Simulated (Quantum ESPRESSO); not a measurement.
Geometry relaxation of HfRu (part 2 of 2)

Continued. System: HfRu (P4/mmm, 2 atoms in the cell). Method: Kohn-Sham DFT of a periodic cell, PBEsol, SSSP 1.3 efficiency PBE, no spin polarisation (Quantum ESPRESSO 7.5); cutoff 816.34 eV, 8×8×8 k-mesh, fermi-dirac of 0.05 eV. The structure derives from an entry of the Crystallography Open Database.

Geometry of the input (Å; fractional positions):
```
3.2330  0.0000  0.0000
0.0000  3.2330  0.0000
0.0000  0.0000  3.2653
Hf 0.0000  0.0000  0.0000
Ru 0.5000  0.5000  0.5000
```

**The program's output, continued**
```
   -53.5591 -42.6173 -23.5177 -23.4903 -23.4341 -11.5224 -11.3681 -11.1864
    14.0393  14.9669  16.5661  16.5962  17.1470  17.5099  19.9287  20.4621
    21.4039  22.4475  24.3721  25.6836  29.9645

          k = 0.0000 0.3750 0.3713 (  1804 PWs)   bands (ev):

   -53.5574 -42.6121 -23.5217 -23.5174 -23.4310 -11.4994 -11.4724 -11.1749
    14.0490  14.5341  16.2278  16.5489  17.6824  18.2752  20.2056  21.0253
    21.2658  23.5095  24.6677  25.4654  29.2415

          k = 0.0000 0.3750-0.4950 (  1796 PWs)   bands (ev):

   -53.5567 -42.6100 -23.5326 -23.5193 -23.4298 -11.5192 -11.4855 -11.1702
    14.0811  14.3015  16.1965  16.2351  18.1258  19.4140  19.5275  21.1570
    21.4684  24.1816  24.5114  25.1947  29.0726

          k = 0.0000-0.5000 0.0000 (  1816 PWs)   bands (ev):

   -53.5605 -42.6225 -23.5270 -23.4465 -23.4367 -11.6144 -11.2129 -11.2008
    14.8889  15.1952  15.8965  17.3200  17.3780  18.2066  18.2559  20.2660
    20.4932  20.6132  23.2420  25.3042  33.3306

          k = 0.0000-0.5000 0.1238 (  1810 PWs)   bands (ev):

   -53.5599 -42.6203 -23.5279 -23.4593 -23.4355 -11.6024 -11.2571 -11.1955
    14.8140  15.1421  16.0247  17.1385  17.2584  17.6378  19.0076  19.8740
    21.0653  21.4000  23.5062  25.3585  32.3736

          k = 0.0000-0.5000 0.2475 (  1812 PWs)   bands (ev):

   -53.5582 -42.6150 -23.5301 -23.4901 -23.4326 -11.5733 -11.3620 -11.1826
    14.4585  14.7329  16.6324  16.8029  16.8108  18.0379  19.6730  20.2817
    21.4586  22.8251  24.0684  25.4251  30.3761

          k = 0.0000-0.5000 0.3713 (  1800 PWs)   bands (ev):

   -53.5566 -42.6097 -23.5323 -23.5208 -23.4297 -11.5442 -11.4647 -11.1696
    14.0815  14.3014  16.1970  16.2284  18.0948  19.4243  19.6449  21.0872
    21.4474  24.1210  24.5559  25.2819  29.0799

          k = 0.0000-0.5000-0.4950 (  1788 PWs)   bands (ev):

   -53.5560 -42.6075 -23.5334 -23.5333 -23.4285 -11.5322 -11.5066 -11.1642
    13.9354  14.1319  16.0286  16.0318  19.0881  19.7770  20.2647  20.2679
    21.8819  24.6802  24.7417  25.1117  28.7224

          k = 0.1250 0.1250 0.0000 (  1827 PWs)   bands (ev):

   -53.5646 -42.6323 -23.4603 -23.4564 -23.4548 -11.2789 -11.2603 -11.2196
    11.8938  14.5533  14.6882  17.2246  17.4379  17.7647  20.8788  21.1491
    22.5906  22.7523  24.6642  27.3609  28.4852

          k = 0.1250 0.1250 0.1238 (  1817 PWs)   bands (ev):

   -53.5639 -42.6304 -23.4662 -23.4586 -23.4552 -11.2832 -11.2629 -11.2594
    12.1948  14.7932  14.8150  17.1611  17.2127  17.8587  20.9483  21.0438
    21.6870  23.4753  23.5379  28.6839  28.8806

          k = 0.1250 0.1250 0.2475 (  1816 PWs)   bands (ev):

   -53.5621 -42.6259 -23.4923 -23.4547 -23.4535 -11.3990 -11.2598 -11.2572
    13.0070  15.1684  15.3440  17.0005  17.0108  17.7100  20.4145  21.0038
    21.5173  22.0685  23.6366  27.0082  30.0108

          k = 0.1250 0.1250 0.3713 (  1804 PWs)   bands (ev):

   -53.5604 -42.6214 -23.5183 -23.4519 -23.4507 -11.5201 -11.2551 -11.2486
    14.0623  15.6007  15.6428  16.8325  17.1097  17.5030  19.7894  20.3729
    21.0808  22.0655  23.6979  25.7203  31.2706

          k = 0.1250 0.1250-0.4950 (  1808 PWs)   bands (ev):

   -53.5597 -42.6196 -23.5291 -23.4513 -23.4490 -11.5696 -11.2542 -11.2438
    14.8350  15.2594  15.9288  16.7074  17.3624  17.5170  19.4937  19.8346
    20.7373  22.5063  23.6909  25.2886  31.8030

          k = 0.1250 0.2500 0.0000 (  1811 PWs)   bands (ev):

   -53.5626 -42.6272 -23.4874 -23.4550 -23.4508 -11.4108 -11.2604 -11.2144
    12.7648  14.9477  15.2693  17.0458  17.2972  17.8844  20.2244  21.1035
    21.5530  21.7902  24.3390  25.9930  30.2681

          k = 0.1250 0.2500 0.1238 (  1808 PWs)   bands (ev):

   -53.5619 -42.6252 -23.4870 -23.4623 -23.4537 -11.4051 -11.2635 -11.2570
    13.0237  15.1610  15.3795  16.9561  17.0347  17.6880  20.4749  21.0622
    21.4563  21.9924  23.6713  27.0974  29.9508

          k = 0.1250 0.2500 0.2475 (  1818 PWs)   bands (ev):

   -53.5602 -42.6204 -23.4920 -23.4839 -23.4508 -11.4000 -11.3709 -11.2492
    13.6635  15.3383  15.9642  16.6455  16.8759  17.1670  20.7720  21.0511
    21.2371  22.1268  23.4877  27.9260  29.0647

          k = 0.1250 0.2500 0.3713 (  1808 PWs)   bands (ev):

   -53.5585 -42.6156 -23.5184 -23.4840 -23.4477 -11.4976 -11.3739 -11.2406
    14.3215  15.2431  16.4049  16.4772  16.9061  17.2967  20.2082  20.7252
    21.2184  22.9239  23.7532  26.6258  29.8679

          k = 0.1250 0.2500-0.4950 (  1810 PWs)   bands (ev):

   -53.5578 -42.6136 -23.5298 -23.4837 -23.4464 -11.5437 -11.3689 -11.2368
    14.6797  15.0084  16.3979  16.4600  16.9515  17.9392  19.6297  20.6379
    20.9761  23.8101  23.9749  25.6426  30.3838

          k = 0.1250 0.3750 0.0000 (  1817 PWs)   bands (ev):

   -53.5606 -42.6221 -23.5160 -23.4520 -23.4468 -11.5465 -11.2532 -11.2091
    13.9297  15.3496  15.7822  17.0173  17.2434  17.7567  19.3964  20.2784
    21.3649  21.4177  23.7854  25.2493  31.9277

          k = 0.1250 0.3750 0.1238 (  1814 PWs)   bands (ev):

   -53.5599 -42.6200 -23.5161 -23.4592 -23.4506 -11.5376 -11.2568 -11.2478
    14.0910  15.6328  15.6476  16.8236  17.0790  17.4868  19.8291  20.4875
    20.9933  22.0180  23.7190  25.8326  31.2183

          k = 0.1250 0.3750 0.2475 (  1812 PWs)   bands (ev):

   -53.5583 -42.6149 -23.5166 -23.4887 -23.4474 -11.5163 -11.3655 -11.2392
    14.3262  15.2454  16.3874  16.4773  16.9068  17.3169  20.2845  20.7220
    21.1733  22.8888  23.8052  26.6981  29.8013

          k = 0.1250 0.3750 0.3713 (  1801 PWs)   bands (ev):

   -53.5567 -42.6097 -23.5194 -23.5158 -23.4442 -11.4963 -11.4718 -11.2294
    14.3686  14.8119  16.1815  16.4055  17.6111  17.9546  20.2202  20.7808
    21.5743  23.9840  24.0687  26.6379  29.1355

          k = 0.1250 0.3750-0.4950 (  1802 PWs)   bands (ev):

   -53.5560 -42.6076 -23.5306 -23.5170 -23.4428 -11.5179 -11.4853 -11.2252
    14.3756  14.6059  16.1494  16.1758  17.9986  19.0337  19.5318  20.7169
    21.7600  24.3788  24.9254  25.8108  29.0707

          k = 0.1250-0.5000 0.0000 (  1812 PWs)   bands (ev):

   -53.5598 -42.6200 -23.5277 -23.4508 -23.4452 -11.6018 -11.2502 -11.2070
    14.8305  15.1513  16.0214  17.0732  17.2729  17.5981  19.0565  19.9031
    21.1589  21.3230  23.5018  25.3621  32.4300

          k = 0.1250-0.5000 0.1238 (  1800 PWs)   bands (ev):

   -53.5591 -42.6178 -23.5282 -23.4579 -23.4492 -11.5917 -11.2551 -11.2428
    14.8689  15.2755  15.9423  16.6916  17.3276  17.5132  19.5197  19.9743
    20.6501  22.4469  23.6843  25.4910  31.7749

          k = 0.1250-0.5000 0.2475 (  1792 PWs)   bands (ev):

   -53.5575 -42.6126 -23.5292 -23.4883 -23.4460 -11.5672 -11.3599 -11.2349
    14.6812  15.0059  16.3797  16.4541  16.9598  17.9628  19.7564  20.6289
    20.8894  23.7585  24.0381  25.7797  30.3463

          k = 0.1250-0.5000 0.3713 (  1798 PWs)   bands (ev):

   -53.5559 -42.6073 -23.5303 -23.5184 -23.4427 -11.5429 -11.4645 -11.2246
    14.3742  14.6041  16.1482  16.1694  17.9717  19.0508  19.6551  20.6287
    21.7397  24.4484  24.8789  25.8821  29.0492

          k = 0.1250-0.5000-0.4950 (  1796 PWs)   bands (ev):

   -53.5552 -42.6052 -23.5309 -23.5307 -23.4414 -11.5328 -11.5072 -11.2204
    14.2474  14.4462  16.0060  16.0076  19.0996  19.6877  19.7003  19.7939
    22.1383  25.1421  25.3716  25.4160  28.5114

          k = 0.2500 0.2500 0.0000 (  1817 PWs)   bands (ev):

   -53.5607 -42.6217 -23.4900 -23.4822 -23.4471 -11.4102 -11.3740 -11.2054
    13.3874  15.0524  15.9466  16.6576  17.1843  17.6094  20.3822  20.7231
    21.2390  21.8777  24.6051  26.5866  29.2584

          k = 0.2500 0.2500 0.1238 (  1817 PWs)   bands (ev):

   -53.5600 -42.6197 -23.4881 -23.4821 -23.4590 -11.4018 -11.3737 -11.2540
    13.6787  15.3364  15.9888  16.5862  16.9070  17.1410  20.8681  21.0736
    21.2213  22.0540  23.5207  27.9801  29.1003

          k = 0.2500 0.2500 0.2475 (  1810 PWs)   bands (ev):

   -53.5583 -42.6147 -23.4879 -23.4834 -23.4814 -11.3834 -11.3732 -11.3676
    14.3958  16.0618  16.0872  16.3819  16.4348  16.4747  21.0715  21.0914
    22.2723  22.3128  22.5489  28.9135  30.0144

          k = 0.2500 0.2500 0.3713 (  1805 PWs)   bands (ev):

   -53.5567 -42.6098 -23.5160 -23.4813 -23.4787 -11.4832 -11.3727 -11.3604
    14.9404  15.7401  16.1758  16.3131  16.5428  17.0821  20.4035  20.7755
    21.7225  23.3471  23.8401  27.9080  29.4855

          k = 0.2500 0.2500-0.4950 (  1800 PWs)   bands (ev):

   -53.5560 -42.6077 -23.5277 -23.4812 -23.4768 -11.5292 -11.3725 -11.3520
    15.0230  15.5099  16.2081  16.2712  16.7965  17.8506  19.5959  20.5965
    21.5800  23.9767  25.1818  26.2874  30.2192

          k = 0.2500 0.3750 0.0000 (  1815 PWs)   bands (ev):

   -53.5587 -42.6163 -23.5171 -23.4848 -23.4435 -11.5206 -11.3735 -11.1963
    14.0598  14.9719  16.4863  16.6199  17.0788  17.5366  19.9541  20.5758
    21.4673  22.3960  24.3637  25.7208  30.0421

          k = 0.2500 0.3750 0.1238 (  1813 PWs)   bands (ev):

   -53.5580 -42.6141 -23.5162 -23.4833 -23.4555 -11.5150 -11.3713 -11.2441
    14.3385  15.2398  16.3901  16.4271  16.8884  17.3353  20.2905  20.7863
    21.2325  22.8661  23.8067  26.7116  29.8608

          k = 0.2500 0.3750 0.2475 (  1806 PWs)   bands (ev):

   -53.5564 -42.6091 -23.5141 -23.4850 -23.4794 -11.5020 -11.3689 -11.3544
    14.9330  15.7088  16.1639  16.3114  16.5405  17.1276  20.5078  20.7215
    21.7268  23.4092  23.8264  28.0059  29.3996

          k = 0.2500 0.3750 0.3713 (  1797 PWs)   bands (ev):

   -53.5548 -42.6040 -23.5138 -23.5120 -23.4758 -11.4899 -11.4693 -11.3584
    15.1106  15.5187  16.1048  16.2919  17.2354  17.3753  20.2154  20.3087
    22.4800  23.8051  24.8868  28.2792  28.8291

          k = 0.2500 0.3750-0.4950 (  1804 PWs)   bands (ev):

   -53.5541 -42.6019 -23.5256 -23.5114 -23.4742 -11.5148 -11.4848 -11.3556
    15.0541  15.4048  16.1115  16.1488  17.5566  18.2676  19.4515  20.2306
    22.6206  24.4056  26.3017  26.6559  29.0244

          k = 0.2500-0.5000 0.0000 (  1804 PWs)   bands (ev):

   -53.5579 -42.6140 -23.5295 -23.4846 -23.4419 -11.5714 -11.3673 -11.1926
    14.4811  14.7337  16.5512  16.7291  16.8329  18.0572  19.7003  20.3825
    21.5648  22.7929  24.0517  25.4403  30.4350

          k = 0.2500-0.5000 0.1238 (  1804 PWs)   bands (ev):

   -53.5572 -42.6119 -23.5288 -23.4829 -23.4541 -11.5659 -11.3657 -11.2397
    14.6932  14.9992  16.3659  16.4040  16.9477  17.9768  19.7680  20.6999
    20.9516  23.7571  24.0302  25.7864  30.3946

          k = 0.2500-0.5000 0.2475 (  1796 PWs)   bands (ev):

   -53.5556 -42.6067 -23.5271 -23.4843 -23.4777 -11.5527 -11.3678 -11.3457
    15.0077  15.4685  16.2023  16.2547  16.8109  17.8894  19.7294  20.5317
    21.5938  24.0862  25.1424  26.4030  30.4920

          k = 0.2500-0.5000 0.3713 (  1806 PWs)   bands (ev):

   -53.5540 -42.6016 -23.5253 -23.5128 -23.4741 -11.5396 -11.4642 -11.3550
    15.0451  15.3911  16.1059  16.1525  17.5297  18.3020  19.5646  20.1478
    22.6041  24.4799  26.2681  26.7639  29.0095

          k = 0.2500-0.5000-0.4950 (  1792 PWs)   bands (ev):

   -53.5534 -42.5994 -23.5248 -23.5246 -23.4724 -11.5342 -11.5088 -11.3535
    15.0255  15.3277  15.9868  15.9909  18.6083  18.6417  19.1271  19.7775
    22.9439  25.2163  26.7723  26.8007  28.3746

          k = 0.3750 0.3750 0.0000 (  1806 PWs)   bands (ev):

   -53.5568 -42.6104 -23.5198 -23.5159 -23.4401 -11.5017 -11.4839 -11.1834
    14.0648  14.5305  16.1355  16.4599  17.7221  18.3305  20.2928  21.0836
    21.4032  23.4710  24.6602  25.5407  29.3102

          k = 0.3750 0.3750 0.1238 (  1797 PWs)   bands (ev):

   -53.5562 -42.6083 -23.5175 -23.5145 -23.4519 -11.4984 -11.4846 -11.2328
    14.3756  14.7972  16.1039  16.3406  17.6499  18.0078  20.2869  20.8344
    21.6921  23.9617  24.0935  26.6779  29.1921

          k = 0.3750 0.3750 0.2475 (  1798 PWs)   bands (ev):

   -53.5546 -42.6033 -23.5122 -23.5113 -23.4805 -11.4904 -11.4863 -11.3499
    15.1001  15.4821  16.0620  16.2658  17.2898  17.4097  20.2681  20.3232
    22.5438  23.8362  24.8762  28.3205  28.8395

          k = 0.3750 0.3750 0.3713 (  1802 PWs)   bands (ev):

   -53.5529 -42.5982 -23.5095 -23.5075 -23.5067 -11.4880 -11.4830 -11.4638
    15.4601  16.1003  16.1056  16.7661  16.9993  17.0395  19.8898  19.9600
    23.8176  23.8482  25.7214  27.9942  29.6912

          k = 0.3750 0.3750-0.4950 (  1800 PWs)   bands (ev):

   -53.5523 -42.5961 -23.5207 -23.5067 -23.5045 -11.5117 -11.4888 -11.4786
    15.5933  15.9033  16.1747  16.8141  17.0143  17.7388  19.3271  19.8482
    23.8785  24.6438  27.0010  27.1128  27.7644

          k = 0.3750-0.5000 0.0000 (  1804 PWs)   bands (ev):

   -53.5561 -42.6080 -23.5313 -23.5182 -23.4387 -11.5410 -11.4817 -11.1781
    14.0969  14.2901  16.1018  16.1367  18.1549  19.4781  19.6793  21.2004
    21.6022  24.1264  24.5251  25.3286  29.1543

          k = 0.3750-0.5000 0.1238 (  1800 PWs)   bands (ev):

   -53.5554 -42.6059 -23.5295 -23.5161 -23.4504 -11.5402 -11.4821 -11.2280
    14.3799  14.5848  16.0712  16.0954  18.0296  19.0980  19.6760  20.7335
    21.8763  24.4490  24.8904  25.8994  29.1373

          k = 0.3750-0.5000 0.2475 (  1802 PWs)   bands (ev):

   -53.5538 -42.6008 -23.5249 -23.5108 -23.4787 -11.5383 -11.4829 -11.3465
    15.0346  15.3573  16.0699  16.1107  17.5896  18.3341  19.5715  20.2134
    22.6851  24.4935  26.2771  26.7632  28.9769

          k = 0.3750-0.5000 0.3713 (  1804 PWs)   bands (ev):

   -53.5522 -42.5958 -23.5204 -23.5076 -23.5049 -11.5364 -11.4844 -11.4618
    15.5729  15.8830  16.1576  16.7853  17.0200  17.8016  19.4160  19.7982
    23.8595  24.7184  27.0768  27.1321  27.7485

          k = 0.3750-0.5000-0.4950 (  1804 PWs)   bands (ev):

   -53.5515 -42.5937 -23.5187 -23.5185 -23.5032 -11.5357 -11.5104 -11.4834
    15.8369  16.0566  16.0735  16.5412  17.6715  17.7249  19.1542  19.5411
    24.3126  25.2923  26.5617  27.6065  28.1518

          k =-0.5000-0.5000 0.0000 (  1788 PWs)   bands (ev):

   -53.5553 -42.6055 -23.5321 -23.5321 -23.4373 -11.5284 -11.5284 -11.1721
    13.9473  14.1156  15.9311  15.9311  19.1443  19.8817  20.3387  20.3387
    22.0499  24.7048  24.7048  25.2063  28.8339

          k =-0.5000-0.5000 0.1238 (  1800 PWs)   bands (ev):

   -53.5546 -42.6034 -23.5298 -23.5298 -23.4489 -11.5295 -11.5295 -11.2231
    14.2496  14.4220  15.9225  15.9225  19.1541  19.7608  19.7608  19.8868
    22.2896  25.2343  25.3951  25.3951  28.6266

          k =-0.5000-0.5000 0.2475 (  1792 PWs)   bands (ev):

   -53.5530 -42.5984 -23.5241 -23.5241 -23.4769 -11.5323 -11.5323 -11.3443
    15.0077  15.2829  15.9408  15.9408  18.6844  18.6844  19.1780  19.8330
    23.0398  25.3030  26.7907  26.7907  28.3100

          k =-0.5000-0.5000 0.3713 (  1804 PWs)   bands (ev):

   -53.5514 -42.5934 -23.5184 -23.5184 -23.5047 -11.5351 -11.5351 -11.4628
    15.8063  16.0581  16.0581  16.4750  17.7457  17.7457  19.2020  19.5355
    24.3086  25.3731  26.5320  27.7217  28.1562

          k =-0.5000-0.5000-0.4950 (  1840 PWs)   bands (ev):

   -53.5507 -42.5913 -23.5162 -23.5160 -23.5160 -11.5363 -11.5363 -11.5111
    16.1484  16.1812  16.1812  17.2510  17.3224  17.3224  19.1544  19.2120
    25.2972  25.4026  25.8402  27.8282  28.8077

     the Fermi energy is    19.1545 ev

!    total energy              =    -301.08608130 Ry
     estimated scf accuracy    <          1.6E-11 Ry
     smearing contrib. (-TS)   =      -0.00043779 Ry
     internal energy E=F+TS    =    -301.08564351 Ry

     The total energy is F=E-TS. E is the sum of the following terms:
     one-electron contribution =     -64.22777521 Ry
     hartree contribution      =      46.50198765 Ry
     xc contribution           =     -47.97489578 Ry
     ewald contribution        =    -235.38496016 Ry

     convergence has been achieved in  11 iterations

     Forces acting on atoms (cartesian axes, Ry/au):

     atom    1 type  1   force =     0.00000000    0.00000000    0.00000000
     atom    2 type  2   force =     0.00000000    0.00000000    0.00000000

     Total force =     0.000000     Total SCF correction =     0.000000

     Computing stress (Cartesian axis) and pressure

          total   stress  (Ry/bohr**3)                   (kbar)     P=      -62.83
  -0.00037367   0.00000000   0.00000000          -54.97        0.00        0.00
   0.00000000  -0.00037367   0.00000000            0.00      -54.97        0.00
   0.00000000   0.00000000  -0.00053394            0.00        0.00      -78.55

     BFGS Geometry Optimization
     Energy error            =      0.0E+00 Ry
     Gradient error          =      0.0E+00 Ry/Bohr

     bfgs converged in   1 scf cycles and   0 bfgs steps
     (criteria: energy <  1.0E-05 Ry, force <  4.0E-04 Ry/Bohr)

     End of BFGS Geometry Optimization

     Final energy             =    -301.0860812997 Ry
Begin final coordinates

ATOMIC_POSITIONS (alat)
Hf               0.0000000000        0.0000000000        0.0000000000
Ru               0.5000000000        0.5000000000        0.5050000000
End final coordinates

=------------------------------------------------------------------------------=
   JOB DONE.
=------------------------------------------------------------------------------=
```

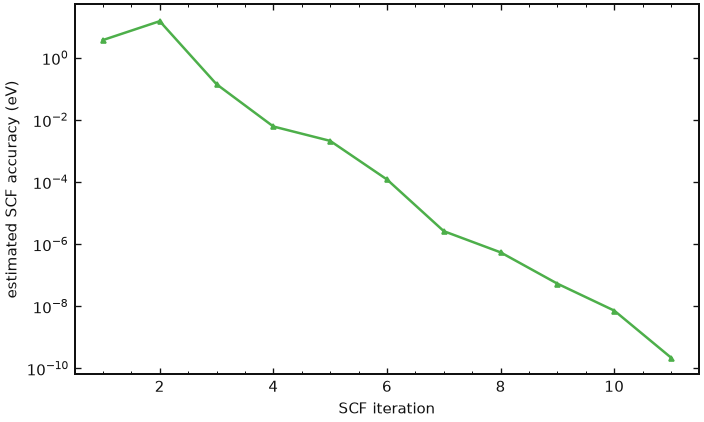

Convergence of the self-consistent field: estimated SCF accuracy against the iteration. The field takes 11 iterations in all.

**Summary**

```tsv
quantity	value
outcome	converged
space group (tolerance 0.01 Å)	P4/mmm (123)
electrons treated	28
free energy	−4096.4848 eV
Fermi energy	19.155 eV
gap on the k-point mesh	none (metallic)
pressure	−6.28 GPa
final volume	34.13 Å³
largest force (length of the vector)	under 0.001 eV/Å
wall time	40 s (CPU time 79 s)
peak memory	0.16 GiB
```

Further notes kept with the run: potentials made for another functional. Points of doubt noted for this run: potentials made for another functional. Spin–orbit coupling is left out, which matters for Hf. The cell is under a tension of 6.3 GPa at this level, so it is not at its volume of zero pressure.

Hardware used: 2 MPI ranks of AMD EPYC (Zen 3). The host was shared with other jobs.
